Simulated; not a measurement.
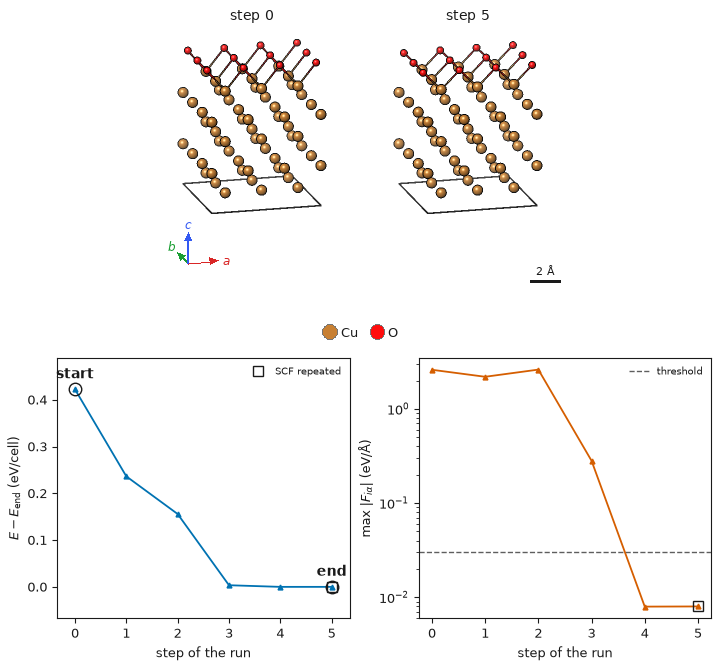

First and last geometry of a constrained relaxation of a slab of composition Cu₅O (cut from the Fm-3m phase), with the history of the run. The picture is a ball-and-stick view of the 3 × 3 repeat of the cell, outlined in the plane, without the vacuum, seen slightly off an axis.

Case: O put at a bridge Cu-Cu site. The slab is the (1 0 0) face of Cu with O on it. 2 atoms are held fixed.

The calculation used an electronic-structure code, DFT PBEsol, scalar-relativistic, plane waves, PAW. Set-up: plane-wave cutoff 420 eV; k-point mesh 11 × 11 × 1; occupations gaussian; smearing width 0.1 eV; no spin polarisation; dipole correction; atoms relaxed in a fixed cell; force threshold 0.03 eV/Å; at most 70 steps.

Q: Did the run converge, and what did it change?

A: It converged. Over 4 accepted moves (5 points after the start) the energy falls by 0.422 eV per cell of the calculation. The largest force component left free by the constraints goes from 2.6 to 0.008 eV/Å. 1 step only repeated the SCF at the same geometry. The atom that moves furthest is the O atom (0.17 Å along the normal (−c)). Largest moves by element: O 0.17 Å, Cu 0.12 Å. The lattice vectors keep their values. Among the contacts that change: Cu–O 1.990 → 1.779 Å, Cu–Cu 2.479 → 2.556 Å, Cu–Cu 2.523 → 2.527 Å. Bond angles that change, for instance: O–Cu–O 78.6° → 90.2°, Cu–O–Cu 78.6° → 90.2°.

```tsv
step	E − E(0), meV/atom	largest force component, eV/Å	note
0	0.00	2.6013	
1	-31.00	2.1924	
2	-44.41	2.6128	
3	-69.79	0.2813	
4	-70.37	0.0080	
5	-70.37	0.0080	same geometry, SCF repeated
```

Limits of the set-up: the cell has an odd number of electrons but was run without spin polarisation; the periodic images lie only 2.5 Å apart, so the values are limited by the cell's size.

The PBEsol relaxation behind this (6 atoms in its input) took 2.8 min of wall time on one thread of Intel Xeon 6975P-C (Granite Rapids), with a peak memory of 0.59 GiB. Launch command: `dft run input.yaml --threads 1 --pin off --max-ram 2560MiB --backend cpu --events-out ev --progress --plain --runs-dir out`. The host was shared with other jobs. The program was a development build.
